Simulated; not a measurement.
# Geometry relaxation of Zr₈H₂SO₁₆ (part 1 of 5)

- system: Zr₈H₂SO₁₆ (slab, 27 atoms in the cell)
- method: DFT PBE+D3(BJ), scalar-relativistic, plane waves, PAW, no spin polarisation

The structure derives from an entry of the Crystallography Open Database. The input holds or restrains some coordinates. Forces given for the steps count only the free coordinates. It belongs to a series of runs on one base structure; here: 1 H2S a cell, flat, over a top O site.

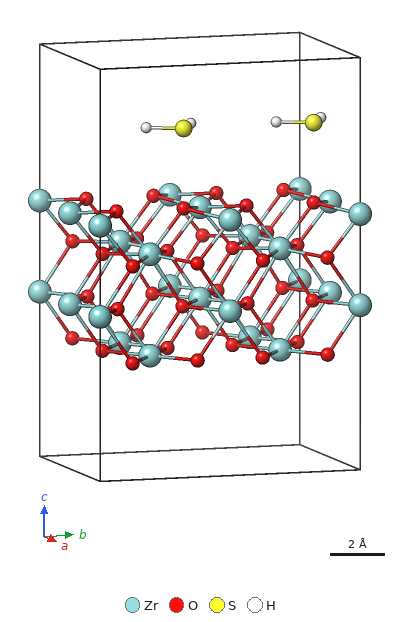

*The input geometry (ball-and-stick view of the 1 × 2 repeat of the cell, with the vacuum cut short, seen slightly off an axis). An atom can appear more than once, as a periodic image.*

**The input**
```yaml
crystal:
  lattice:
    - [7.1949024976, 0.0, 0.0]
    - [0.0, 5.087564346, 0.0]
    - [0.0, 0.0, 23.3961768732]
  atoms:
    - { symbol: Zr, position: [0.25, 0.5, 0.3419362079] }
    - { symbol: Zr, position: [0.75, 0.5, 0.3419362079] }
    - { symbol: O, position: [0.5, 0.75, 0.3419362079] }
    - { symbol: O, position: [0.0, 0.75, 0.3419362079] }
    - { symbol: O, position: [0.5, 0.25, 0.3419362079] }
    - { symbol: O, position: [0.0, 0.25, 0.3419362079] }
    - { symbol: Zr, position: [0.5, 0.0, 0.4188173853] }
    - { symbol: Zr, position: [0.0, 0.0, 0.4188173853] }
    - { symbol: O, position: [0.75, 0.25, 0.4188173853] }
    - { symbol: O, position: [0.25, 0.25, 0.4188173853] }
    - { symbol: O, position: [0.75, 0.75, 0.4188173853] }
    - { symbol: O, position: [0.25, 0.75, 0.4188173853] }
    - { symbol: Zr, position: [0.75, 0.5, 0.5045776647] }
    - { symbol: Zr, position: [0.25, 0.5, 0.5045776647] }
    - { symbol: O, position: [0.0, 0.7480414757, 0.49750776] }
    - { symbol: O, position: [0.5, 0.7480414757, 0.49750776] }
    - { symbol: O, position: [0.0, 0.2519585243, 0.49750776] }
    - { symbol: O, position: [0.5, 0.2519585243, 0.49750776] }
    - { symbol: Zr, position: [0.0, 0.0, 0.5650661074] }
    - { symbol: Zr, position: [0.5, 0.0, 0.5650661074] }
    - { symbol: O, position: [0.25, 0.241333646, 0.575749524] }
    - { symbol: O, position: [0.75, 0.241333646, 0.575749524] }
    - { symbol: O, position: [0.25, 0.758666354, 0.575749524] }
    - { symbol: O, position: [0.75, 0.758666354, 0.575749524] }
    - { symbol: S, position: [0.75, 0.758666354, 0.7039756019] }
    - { symbol: H, position: [0.6622851166, 0.5114258968, 0.7039756019] }
    - { symbol: H, position: [0.5785027026, 0.8916982055, 0.7039756019] }
basis:
  ecutwfc: 420
kpoints:
  mp_grid: { grid: [2, 3, 1] }
hamiltonian:
  xc: pbe
  dispersion: d3bj
scf:
  occupations: { method: gaussian, width: 0.05 }
output:
  forces: true
  eigenvalues: true
  write_density: true
  write_potential: true
  elf: true
  volumetric_format: npy
relax:
  adjacent_minimum: "off"
  f_tol: 0.04
  max_steps: 100
  constraints: [{ sites: [0, 1, 2, 3, 4, 5, 6, 7, 8, 9, 10, 11] }]
efield:
  axis: 3
  dipole_correction: true
  ramp_width: 0.04
```

Run on 4 threads of Arm Neoverse V1, 24 GiB of memory available, shared host.

Run as:
```bash
dft run input.yaml --threads 4 --pin off --max-ram 10240MiB --backend cpu --events-out ev --progress --plain --runs-dir out
```

**Output**
```
Engine: dft, aarch64-unknown-linux-gnu
Pseudopotentials: kind: paw
Pseudopotential: Zr, paw, valence charge 12, recommended cutoff 420 eV (normal), Zr.paw
Pseudopotential: O, paw, valence charge 6, recommended cutoff 420 eV (normal), O.paw
Pseudopotential: S, paw, valence charge 6, recommended cutoff 420 eV (normal), S.paw
Pseudopotential: H, paw, valence charge 1, recommended cutoff 420 eV (normal), H.paw
Functional definition: PBE
  parameter kappa = 0.804
  parameter beta = 0.06672455060314922
  exchange = pbe_x(kappa = kappa, mu = beta*pi^2/3)
  correlation = pbe_c(beta = beta)
Crystal: 27 atoms, lattice volume = 856.406 Å³
Basis set: ecut = 420 eV, 16679 PW (Γ), exchange–correlation on 100×72×320 points (8 copies of the dense FFT grid, shifted against one another)
Bands: 127, of which v1, the nominal top of the filled ones, is band 100 counted from 1 (99 counted from 0)
Symmetry: 1 space group operations
Space group: P1 (ITA 1), of the structure as read, at distance tolerance 9.5e-5 Å
k-points: 4 of 6 (time reversal used)
Non-local potential: Zr, projectors of the file, l = 0: 3, l = 1: 2, l = 2: 2, l = 3: 2
Non-local potential: O, projectors of the file, l = 0: 2, l = 1: 2, l = 2: 1
Non-local potential: S, projectors of the file, l = 0: 2, l = 1: 2, l = 2: 2
Non-local potential: H, projectors of the file, l = 0: 2, l = 1: 1
PAW form: soft (Blöchl's): semilocal exchange-correlation on the pseudo side does not see the compensation charge
PAW one-centre angular grid: Zr, 590 points (default); XC on 64 Gauss nodes
PAW one-centre angular grid: O, 110 points (default); XC on 64 Gauss nodes
PAW one-centre angular grid: S, 110 points (default); XC on 64 Gauss nodes
PAW one-centre angular grid: H, 110 points (default); XC on 64 Gauss nodes
Initial density: superposition of atomic densities (neutral atoms: chi_scale 0, normalization atom), corrected by the library's trained network
Initial wavefunctions: pseudopotential atomic-orbital guess
Functional: x = pbe(κ = 0.804, μ = 0.2195149727645171), c = pbe(β = 0.06672455060314922)
SCF iter   1: F=—  HF=-43521.918085 eV  |F-HF|=—  |Δ(HF+E_count)|=         —  Δρ=3.82e-3  dr2=1.45e-1  ethr=1.77e-3  p=-0.288 e·Å  D=-6.08e-2 V/Å  ΔV_dip=1.42 eV  dr2_dipole=2.28e-2  V_vac-E_F(+/−)=4.04/2.62 eV  ⟨swp⟩=7.0  Hψ=2139  notcnv=0  defer=4
efield: sawtooth ramp at fractional position 0.0030 (placed from the atoms, in the widest stretch of the axis that holds none; the zero of the levels goes with the place), width 0.0400; the density the first Hamiltonian is built on has a dipole p = -0.288 e·Å; the dipole correction subtracts the counter field D = -6.08e-2 V/Å, which shifts the + side's vacuum level by +1.42 eV against the − side's; the planar-averaged density in the ramp window peaks in size at 1.7e-5 e/Å³
preconditioner: auto → Resta (q_TF=auto, 2.141 Å⁻¹)  ε∞=3.1  [insulator: Δε(μ)=1.875 eV  Ē_g=10.293 eV  σ=0.050 eV  W_gap=1.00  n_scr=136 (ndim 8)  ℏωp=14.8 eV  f_vac=0.591  D(μ)=0.00/eV (n_scr^D=0)  ε∞_Penn≈3.1  vacuum switching on, ρ_ref=7.7e-3 e/Å³]
SCF iter   2: F=—  HF=-43521.907722 eV  |F-HF|=—  |Δ(HF+E_count)|=   1.04e-2  Δρ=2.50e-3  dr2=3.78e-2  ethr=7.24e-5  p=-0.189 e·Å  D=-3.99e-2 V/Å  ΔV_dip=0.93 eV  dr2_dipole=1.35e-3  V_vac-E_F(+/−)=3.53/2.59 eV  ⟨swp⟩=2.2  Hψ=953  notcnv=0  defer=90
SCF iter   3: F=—  HF=-43521.902137 eV  |F-HF|=—  |Δ(HF+E_count)|=   5.58e-3  Δρ=9.29e-4  dr2=6.39e-3  ethr=1.89e-5  p=-0.169 e·Å  D=-3.57e-2 V/Å  ΔV_dip=0.83 eV  dr2_dipole=6.55e-4  V_vac-E_F(+/−)=3.49/2.66 eV  ⟨swp⟩=2.0  Hψ=656  notcnv=0  defer=90
SCF iter   4: F=—  HF=-43521.903098 eV  |F-HF|=—  |Δ(HF+E_count)|=   9.61e-4  Δρ=3.46e-4  dr2=1.03e-3  ethr=3.19e-6  p=-0.145 e·Å  D=-3.06e-2 V/Å  ΔV_dip=0.72 eV  dr2_dipole=2.43e-4  V_vac-E_F(+/−)=3.41/2.69 eV  ⟨swp⟩=2.0  Hψ=673  notcnv=0  defer=90
SCF iter   5: F=—  HF=-43521.903311 eV  |F-HF|=—  |Δ(HF+E_count)|=   2.13e-4  Δρ=1.24e-4  dr2=1.42e-4  ethr=5.16e-7  p=-0.129 e·Å  D=-2.72e-2 V/Å  ΔV_dip=0.64 eV  dr2_dipole=6.31e-6  V_vac-E_F(+/−)=3.36/2.72 eV  ⟨swp⟩=2.0  Hψ=665  notcnv=0  defer=90
SCF iter   6: F=-43521.903309 eV  HF=-43521.903322 eV  |F-HF|=1.28e-5  |Δ(HF+E_count)|=   1.11e-5  Δρ=6.16e-5  dr2=3.38e-5  ethr=2.00e-8  p=-0.125 e·Å  D=-2.64e-2 V/Å  ΔV_dip=0.62 eV  dr2_dipole=1.64e-8  V_vac-E_F(+/−)=3.35/2.73 eV  ⟨swp⟩=25.2  Hψ=5771  notcnv=0
SCF 1 converged in 6 iterations: F = -43521.903309 eV  dr2 = 3.38e-5
  greatest PAW one-centre occupation: 0.995 electrons in one spin orbital (limit 2), on the Zr atom at site 19 (counted from 0), in its partial waves of l = 0
relax step   1: F+E_penalty+E_count = -43521.90330922 eV  Δ(F+E_penalty+E_count) = +0.000e0 eV  max|allowed force component| = 1.527e0 eV/Å  Δτ_max = 0.0000 Å  (6 SCF iters, dr2 threshold 4.00e-5 eV, accepted)
Initial density: handed on by an earlier stage of this run
Initial wavefunctions: those handed on with the density
iter 1 solved again at ethr=5.31e-5 eV; its pass at ethr=3.10e-3 eV (dr2=1.06e-1 eV) is discarded
SCF iter   1: F=—  HF=-43522.074989 eV  |F-HF|=—  |Δ(HF+E_count)|=         —  Δρ=4.58e-3  dr2=1.08e-1  ethr=5.31e-5  p=-0.125 e·Å  D=-2.64e-2 V/Å  ΔV_dip=0.62 eV  dr2_dipole=7.09e-5  V_vac-E_F(+/−)=3.32/2.70 eV  ⟨swp⟩=2.0  Hψ=1814  notcnv=0  defer=75
efield: sawtooth ramp at fractional position 0.0030 (handed on by an earlier solve), width 0.0400; the density the first Hamiltonian is built on has a dipole p = -0.125 e·Å; the dipole correction subtracts the counter field D = -2.64e-2 V/Å, which shifts the + side's vacuum level by +0.62 eV against the − side's; the planar-averaged density in the ramp window peaks in size at 2.9e-6 e/Å³
preconditioner: auto → Resta (q_TF=auto, 2.141 Å⁻¹)  ε∞=3.1  [insulator: Δε(μ)=1.718 eV  Ē_g=10.268 eV  σ=0.050 eV  W_gap=1.00  n_scr=136 (ndim 8)  ℏωp=14.8 eV  f_vac=0.591  D(μ)=0.00/eV (n_scr^D=0)  ε∞_Penn≈3.1  vacuum switching on, ρ_ref=7.6e-3 e/Å³]
SCF iter   2: F=—  HF=-43522.054603 eV  |F-HF|=—  |Δ(HF+E_count)|=   2.04e-2  Δρ=2.34e-3  dr2=2.66e-2  ethr=5.31e-5  p=-0.119 e·Å  D=-2.52e-2 V/Å  ΔV_dip=0.59 eV  dr2_dipole=1.50e-5  V_vac-E_F(+/−)=3.29/2.70 eV  ⟨swp⟩=2.0  Hψ=637  notcnv=0  defer=75
SCF iter   3: F=—  HF=-43522.050413 eV  |F-HF|=—  |Δ(HF+E_count)|=   4.19e-3  Δρ=8.32e-4  dr2=6.73e-3  ethr=1.33e-5  p=-0.126 e·Å  D=-2.65e-2 V/Å  ΔV_dip=0.62 eV  dr2_dipole=1.17e-4  V_vac-E_F(+/−)=3.32/2.70 eV  ⟨swp⟩=2.0  Hψ=714  notcnv=0  defer=79
SCF iter   4: F=—  HF=-43522.049328 eV  |F-HF|=—  |Δ(HF+E_count)|=   1.09e-3  Δρ=2.50e-4  dr2=5.26e-4  ethr=3.37e-6  p=-0.120 e·Å  D=-2.54e-2 V/Å  ΔV_dip=0.59 eV  dr2_dipole=2.99e-6  V_vac-E_F(+/−)=3.30/2.70 eV  ⟨swp⟩=2.0  Hψ=682  notcnv=0  defer=79
SCF iter   5: F=-43522.049310 eV  HF=-43522.049318 eV  |F-HF|=8.35e-6  |Δ(HF+E_count)|=   9.59e-6  Δρ=8.10e-5  dr2=5.61e-5  ethr=5.00e-8  p=-0.120 e·Å  D=-2.53e-2 V/Å  ΔV_dip=0.59 eV  dr2_dipole=1.97e-10  V_vac-E_F(+/−)=3.30/2.70 eV  ⟨swp⟩=22.5  Hψ=5598  notcnv=0
SCF 2 converged in 5 iterations: F = -43522.049310 eV  dr2 = 5.61e-5
relax step   2: F+E_penalty+E_count = -43522.04930970 eV  Δ(F+E_penalty+E_count) = -1.460e-1 eV  max|allowed force component| = 8.359e-1 eV/Å  Δτ_max = 0.1943 Å  (5 SCF iters, dr2 threshold 1.00e-4 eV, accepted)
[... from here on the SCF iterations and repeated set-up lines of each step are left out, up to the last step ...]
SCF 3 converged in 6 iterations: F = -43522.105901 eV  dr2 = 9.46e-6
relax step   3: F+E_penalty+E_count = -43522.10590109 eV  Δ(F+E_penalty+E_count) = -5.659e-2 eV  max|allowed force component| = 5.151e-1 eV/Å  Δτ_max = 0.1949 Å  (6 SCF iters, dr2 threshold 4.37e-5 eV, accepted)
SCF 4 converged in 6 iterations: F = -43522.146326 eV  dr2 = 1.31e-5
relax step   4: F+E_penalty+E_count = -43522.14632601 eV  Δ(F+E_penalty+E_count) = -4.042e-2 eV  max|allowed force component| = 4.365e-1 eV/Å  Δτ_max = 0.1943 Å  (6 SCF iters, dr2 threshold 7.95e-5 eV, accepted)
SCF 5 converged in 5 iterations: F = -43522.179164 eV  dr2 = 1.75e-5
relax step   5: F+E_penalty+E_count = -43522.17916438 eV  Δ(F+E_penalty+E_count) = -3.284e-2 eV  max|allowed force component| = 3.565e-1 eV/Å  Δτ_max = 0.1915 Å  (5 SCF iters, dr2 threshold 7.23e-5 eV, accepted)
SCF 6 converged in 5 iterations: F = -43522.205732 eV  dr2 = 1.54e-5
relax step   6: F+E_penalty+E_count = -43522.20573179 eV  Δ(F+E_penalty+E_count) = -2.657e-2 eV  max|allowed force component| = 3.042e-1 eV/Å  Δτ_max = 0.1913 Å  (5 SCF iters, dr2 threshold 8.48e-5 eV, accepted)
SCF 7 converged in 6 iterations: F = -43522.231610 eV  dr2 = 8.09e-6
relax step   7: F+E_penalty+E_count = -43522.23161020 eV  Δ(F+E_penalty+E_count) = -2.588e-2 eV  max|allowed force component| = 2.910e-1 eV/Å  Δτ_max = 0.1915 Å  (6 SCF iters, dr2 threshold 6.17e-5 eV, accepted)
SCF 8 converged in 6 iterations: F = -43522.262789 eV  dr2 = 1.01e-5
relax step   8: F+E_penalty+E_count = -43522.26278888 eV  Δ(F+E_penalty+E_count) = -3.118e-2 eV  max|allowed force component| = 2.860e-1 eV/Å  Δτ_max = 0.1947 Å  (6 SCF iters, dr2 threshold 6.16e-5 eV, accepted)
SCF 9 converged in 6 iterations: F = -43522.306033 eV  dr2 = 1.42e-5
relax step   9: F+E_penalty+E_count = -43522.30603345 eV  Δ(F+E_penalty+E_count) = -4.324e-2 eV  max|allowed force component| = 2.732e-1 eV/Å  Δτ_max = 0.1979 Å  (6 SCF iters, dr2 threshold 7.48e-5 eV, accepted)
SCF 10 converged in 6 iterations: F = -43522.354522 eV  dr2 = 1.10e-5
relax step  10: F+E_penalty+E_count = -43522.35452237 eV  Δ(F+E_penalty+E_count) = -4.849e-2 eV  max|allowed force component| = 2.074e-1 eV/Å  Δτ_max = 0.1960 Å  (6 SCF iters, dr2 threshold 6.82e-5 eV, accepted)
SCF 11 converged in 6 iterations: F = -43522.406545 eV  dr2 = 8.67e-6
relax step  11: F+E_penalty+E_count = -43522.40654506 eV  Δ(F+E_penalty+E_count) = -5.202e-2 eV  max|allowed force component| = 1.563e-1 eV/Å  Δτ_max = 0.1969 Å  (6 SCF iters, dr2 threshold 2.48e-5 eV, accepted)
SCF 12 converged in 6 iterations: F = -43522.465204 eV  dr2 = 9.38e-6
relax step  12: F+E_penalty+E_count = -43522.46520353 eV  Δ(F+E_penalty+E_count) = -5.866e-2 eV  max|allowed force component| = 1.447e-1 eV/Å  Δτ_max = 0.1950 Å  (6 SCF iters, dr2 threshold 1.39e-5 eV, accepted)
SCF 13 converged in 6 iterations: F = -43522.532430 eV  dr2 = 1.02e-5
relax step  13: F+E_penalty+E_count = -43522.53243041 eV  Δ(F+E_penalty+E_count) = -6.723e-2 eV  max|allowed force component| = 1.359e-1 eV/Å  Δτ_max = 0.1933 Å  (6 SCF iters, dr2 threshold 1.19e-5 eV, accepted)
SCF 14 converged in 6 iterations: F = -43522.599671 eV  dr2 = 1.33e-5
relax step  14: F+E_penalty+E_count = -43522.59967126 eV  Δ(F+E_penalty+E_count) = -6.724e-2 eV  max|allowed force component| = 1.678e-1 eV/Å  Δτ_max = 0.1935 Å  (6 SCF iters, dr2 threshold 1.58e-5 eV, accepted)
SCF 15 converged in 6 iterations: F = -43522.656321 eV  dr2 = 1.88e-5
relax step  15: F+E_penalty+E_count = -43522.65632054 eV  Δ(F+E_penalty+E_count) = -5.665e-2 eV  max|allowed force component| = 3.531e-1 eV/Å  Δτ_max = 0.1964 Å  (6 SCF iters, dr2 threshold 2.48e-5 eV, accepted)
SCF 16 converged in 5 iterations: F = -43522.689826 eV  dr2 = 4.45e-5
relax step  16: F+E_penalty+E_count = -43522.68982637 eV  Δ(F+E_penalty+E_count) = -3.351e-2 eV  max|allowed force component| = 7.633e-1 eV/Å  Δτ_max = 0.1956 Å  (5 SCF iters, dr2 threshold 1.00e-4 eV, accepted)
SCF 17 converged in 5 iterations: F = -43522.737277 eV  dr2 = 3.39e-5
relax step  17: F+E_penalty+E_count = -43522.73727687 eV  Δ(F+E_penalty+E_count) = -4.745e-2 eV  max|allowed force component| = 1.650e-1 eV/Å  Δτ_max = 0.1943 Å  (5 SCF iters, dr2 threshold 1.00e-4 eV, accepted)
SCF 18 converged in 8 iterations: F = -43522.791467 eV  dr2 = 3.05e-7
relax step  18: F+E_penalty+E_count = -43522.79146679 eV  Δ(F+E_penalty+E_count) = -5.419e-2 eV  max|allowed force component| = 5.949e-1 eV/Å  Δτ_max = 0.1885 Å  (8 SCF iters, dr2 threshold 1.70e-6 eV, accepted)
SCF 19 converged in 7 iterations: F = -43522.964008 eV  dr2 = 4.09e-6
relax step  19: F+E_penalty+E_count = -43522.96400846 eV  Δ(F+E_penalty+E_count) = -1.725e-1 eV  max|allowed force component| = 8.913e-1 eV/Å  Δτ_max = 0.1962 Å  (7 SCF iters, dr2 threshold 2.21e-5 eV, accepted)
SCF 20 converged in 6 iterations: F = -43523.209659 eV  dr2 = 2.95e-5
relax step  20: F+E_penalty+E_count = -43523.20965901 eV  Δ(F+E_penalty+E_count) = -2.457e-1 eV  max|allowed force component| = 6.580e-1 eV/Å  Δτ_max = 0.1946 Å  (6 SCF iters, dr2 threshold 1.00e-4 eV, accepted)
SCF 21 converged in 6 iterations: F = -43523.348828 eV  dr2 = 1.64e-5
relax step  21: F+E_penalty+E_count = -43523.34882836 eV  Δ(F+E_penalty+E_count) = -1.392e-1 eV  max|allowed force component| = 2.085e0 eV/Å  Δτ_max = 0.1950 Å  (6 SCF iters, dr2 threshold 1.00e-4 eV, accepted)
SCF 22 converged in 6 iterations: F = -43523.452758 eV  dr2 = 2.60e-5
relax step  22: F+E_penalty+E_count = -43523.45275776 eV  Δ(F+E_penalty+E_count) = -1.039e-1 eV  max|allowed force component| = 1.477e0 eV/Å  Δτ_max = 0.1931 Å  (6 SCF iters, dr2 threshold 1.00e-4 eV, accepted)
SCF 23 converged in 6 iterations: F = -43523.468049 eV  dr2 = 4.56e-5
relax step  23: F+E_penalty+E_count = -43523.46804937 eV  Δ(F+E_penalty+E_count) = -1.529e-2 eV  max|allowed force component| = 9.344e-1 eV/Å  Δτ_max = 0.2000 Å  (6 SCF iters, dr2 threshold 1.00e-4 eV, accepted)
SCF 24 converged in 6 iterations: F = -43523.448115 eV  dr2 = 7.50e-5
relax step  24: F+E_penalty+E_count = -43523.44811536 eV  Δ(F+E_penalty+E_count) = +1.993e-2 eV  max|allowed force component| = 8.254e-1 eV/Å  Δτ_max = 0.2000 Å  (6 SCF iters, dr2 threshold 1.00e-4 eV, rejected (line search))
SCF 25 converged in 10 iterations: F = -43523.529872 eV  dr2 = 7.91e-9
relax step  25: F+E_penalty+E_count = -43523.52987199 eV  Δ(F+E_penalty+E_count) = -6.182e-2 eV  max|allowed force component| = 4.012e-1 eV/Å  Δτ_max = 0.0684 Å  (10 SCF iters, accepted)
SCF 26 converged in 5 iterations: F = -43523.536673 eV  dr2 = 3.25e-6
relax step  26: F+E_penalty+E_count = -43523.53667348 eV  Δ(F+E_penalty+E_count) = -6.801e-3 eV  max|allowed force component| = 5.191e-2 eV/Å  Δτ_max = 0.0874 Å  (5 SCF iters, dr2 threshold 2.97e-5 eV, accepted)
SCF 27 converged in 8 iterations: F = -43523.537628 eV  dr2 = 9.79e-9
relax step  27: F+E_penalty+E_count = -43523.53762787 eV  Δ(F+E_penalty+E_count) = -9.544e-4 eV  max|allowed force component| = 8.830e-2 eV/Å  Δτ_max = 0.0557 Å  (8 SCF iters, accepted)
SCF iter   1: F=—  HF=-43523.539579 eV  |F-HF|=—  |Δ(HF+E_count)|=         —  Δρ=4.22e-4  dr2=1.01e-3  ethr=4.83e-6  p=-0.508 e·Å  D=-1.07e-1 V/Å  ΔV_dip=2.51 eV  dr2_dipole=2.41e-7  V_vac-E_F(+/−)=5.21/2.70 eV  ⟨swp⟩=3.0  Hψ=964  notcnv=0  defer=36
efield: sawtooth ramp at fractional position 0.0030 (handed on by an earlier solve), width 0.0400; the density the first Hamiltonian is built on has a dipole p = -0.508 e·Å; the dipole correction subtracts the counter field D = -1.07e-1 V/Å, which shifts the + side's vacuum level by +2.51 eV against the − side's; the planar-averaged density in the ramp window peaks in size at 4.3e-6 e/Å³
preconditioner: auto → Resta (q_TF=auto, 2.141 Å⁻¹)  ε∞=3.0  [insulator: Δε(μ)=1.733 eV  Ē_g=10.433 eV  σ=0.050 eV  W_gap=1.00  n_scr=136 (ndim 8)  ℏωp=14.8 eV  f_vac=0.599  D(μ)=0.00/eV (n_scr^D=0)  ε∞_Penn≈3.0  vacuum switching on, ρ_ref=7.9e-3 e/Å³]
SCF iter   2: F=—  HF=-43523.539413 eV  |F-HF|=—  |Δ(HF+E_count)|=   1.65e-4  Δρ=2.03e-4  dr2=1.95e-4  ethr=5.04e-7  p=-0.508 e·Å  D=-1.07e-1 V/Å  ΔV_dip=2.51 eV  dr2_dipole=2.23e-7  V_vac-E_F(+/−)=5.21/2.70 eV  ⟨swp⟩=2.0  Hψ=792  notcnv=0  defer=36
SCF iter   3: F=—  HF=-43523.539405 eV  |F-HF|=—  |Δ(HF+E_count)|=   8.19e-6  Δρ=5.31e-5  dr2=2.00e-5  ethr=9.74e-8  p=-0.507 e·Å  D=-1.07e-1 V/Å  ΔV_dip=2.50 eV  dr2_dipole=2.03e-8  V_vac-E_F(+/−)=5.21/2.70 eV  ⟨swp⟩=2.0  Hψ=700  notcnv=0  defer=36
SCF iter   4: F=—  HF=-43523.538546 eV  |F-HF|=—  |Δ(HF+E_count)|=   8.59e-4  Δρ=3.46e-5  dr2=9.37e-6  ethr=9.98e-9  p=-0.507 e·Å  D=-1.07e-1 V/Å  ΔV_dip=2.50 eV  dr2_dipole=3.70e-9  V_vac-E_F(+/−)=5.21/2.70 eV  ⟨swp⟩=2.0  Hψ=694  notcnv=0  defer=36
SCF iter   5: F=—  HF=-43523.538545 eV  |F-HF|=—  |Δ(HF+E_count)|=   1.44e-6  Δρ=5.78e-6  dr2=2.79e-7  ethr=4.69e-9  p=-0.507 e·Å  D=-1.07e-1 V/Å  ΔV_dip=2.50 eV  dr2_dipole=2.24e-9  V_vac-E_F(+/−)=5.21/2.70 eV  ⟨swp⟩=2.0  Hψ=678  notcnv=0  defer=36
SCF iter   6: F=—  HF=-43523.538545 eV  |F-HF|=—  |Δ(HF+E_count)|=   2.05e-7  Δρ=3.91e-6  dr2=1.44e-7  ethr=5.00e-11  p=-0.507 e·Å  D=-1.07e-1 V/Å  ΔV_dip=2.50 eV  dr2_dipole=4.23e-9  V_vac-E_F(+/−)=5.21/2.70 eV  ⟨swp⟩=18.0  Hψ=4363  notcnv=0
SCF iter   7: F=-43523.538545 eV  HF=-43523.538545 eV  |F-HF|=4.18e-9  |Δ(HF+E_count)|=   3.57e-9  Δρ=1.23e-6  dr2=1.19e-8  ethr=5.00e-11  p=-0.507 e·Å  D=-1.07e-1 V/Å  ΔV_dip=2.50 eV  dr2_dipole=6.84e-11  V_vac-E_F(+/−)=5.21/2.70 eV  ⟨swp⟩=11.0  Hψ=3458  notcnv=0
SCF 28 converged in 7 iterations: F = -43523.538545 eV  dr2 = 1.19e-8
relax step  28: F+E_penalty+E_count = -43523.53854492 eV  Δ(F+E_penalty+E_count) = -9.170e-4 eV  max|allowed force component| = 2.691e-2 eV/Å  Δτ_max = 0.0171 Å  (7 SCF iters, accepted)
```

The PBE+D3(BJ) relaxation behind this (27 atoms in its input) took 9.6 min on 4 threads of Arm Neoverse V1. The machine was shared, and the program was a development build.
